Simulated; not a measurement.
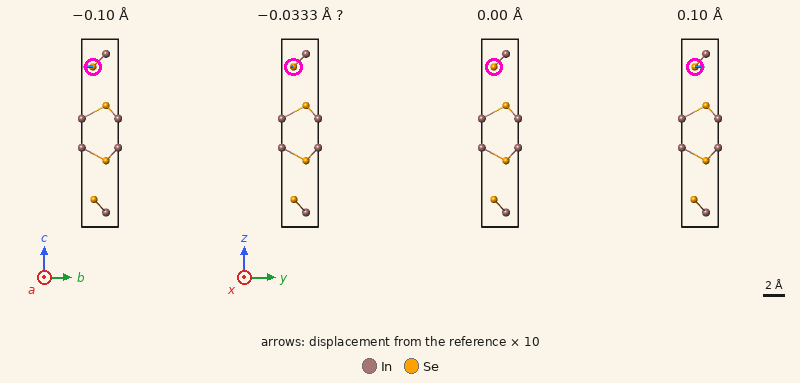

Crystalline InSe (P-6m2): a Se atom (one in each cell of 8 atoms) is moved along Cartesian [0 1 0], all else fixed. A ball-and-stick model of the cell of the calculation, seen along the a axis. The ringed atoms are those of the scanned coordinate. Blue arrows: displacements from the reference.

These are results of DFT PBEsol, scalar-relativistic, plane waves, PAW, not measurements. (plane-wave cutoff 420 eV; k-point mesh 12 × 12 × 2; occupations gaussian; smearing width 0.05 eV; no spin polarisation). Energies (free energies at the smearing named) are counted from the cell as listed in its source, which wasn't relaxed.

| displacement (Å) | energy change (meV/cell) |
| --- | --- |
| −0.1000 | 27.4 |
| −0.0667 | 11.9 |
| −0.0333 | ? |
| 0.0000 | 0.0 |
| 0.0167 | 0.7 |
| 0.0333 | 2.7 |
| 0.0500 | 6.1 |
| 0.0667 | 10.6 |
| 0.0833 | 16.3 |
| 0.1000 | 23.2 |

> Estimate the missing energy from the other rows, and compare with the calculation.

A straight line between the two neighbours gives 5.9 meV/cell. A cubic through the four nearest rows (−0.1000, −0.0667, 0.0000, 0.0167) gives, with Lagrange weights, (−0.1431)(27.4) + (0.5995)(11.9) + (1.0000)(0.0) + (−0.4564)(0.7) = 2.9 meV/cell. The calculation gives 2.9 meV/cell, so the cubic is right to the digits shown and the straight line 3.0 meV/cell too high, as the curve bends upwards here.

The whole profile:

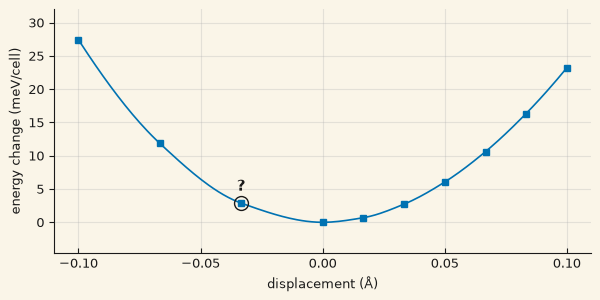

Run times: 10 of the runs behind this (PBEsol single point; inputs of 8 atoms) needed 35 to 89 s of wall time each (median 62 s), on 2 threads of Intel Xeon at 2.7 GHz. Launch command: `dft run input.yaml --threads 2 --pin off --max-ram 5120MiB --backend cpu --events-out ev --progress --plain --runs-dir out`. The hosts were shared with other jobs. The program was a development build.
